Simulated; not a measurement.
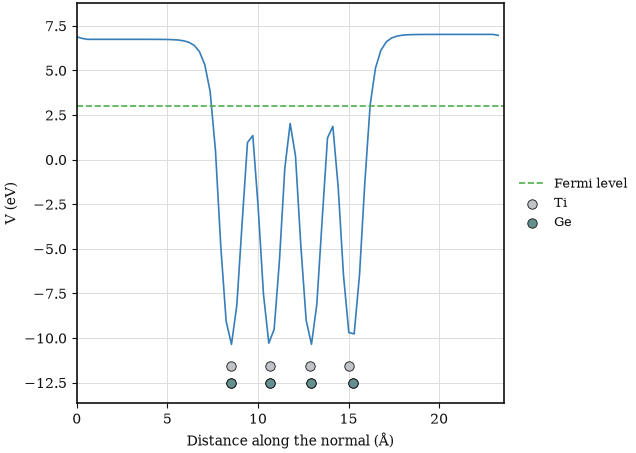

Write a caption with the findings.

Plane-averaged electrostatic potential energy of an electron across the slab; circles at the bottom mark the heights of the atoms (positions after relaxation). System: a (010) slab cut from TiGe₂ (Fddd), ended by TiGe₂ planes, 12 atoms in the cell. Level of theory: DFT PBE+D3(BJ), scalar-relativistic, plane waves, PAW, no spin polarisation, 7×7×1 k mesh, 420 eV cutoff, Gaussian smearing of 0.1 eV.

The work function is 4.03 eV at the right face and 3.76 eV at the left. The vacuum levels differ by 0.28 eV, so the slab carries a dipole along its normal. Atoms held fixed in the relaxation can make the faces differ, or add to their difference. The outermost atoms are 6.7 Å apart, which leaves 16.8 Å of vacuum in a cell 23.6 Å high.

Run time: a run of the PBE+D3(BJ) relaxation behind this (12 atoms in its input) needed 4.4 min of wall time on 2 threads of Intel Xeon Platinum 8488C (Sapphire Rapids), with a peak memory of 1.4 GiB. The host was shared with other jobs. The program was a development build.
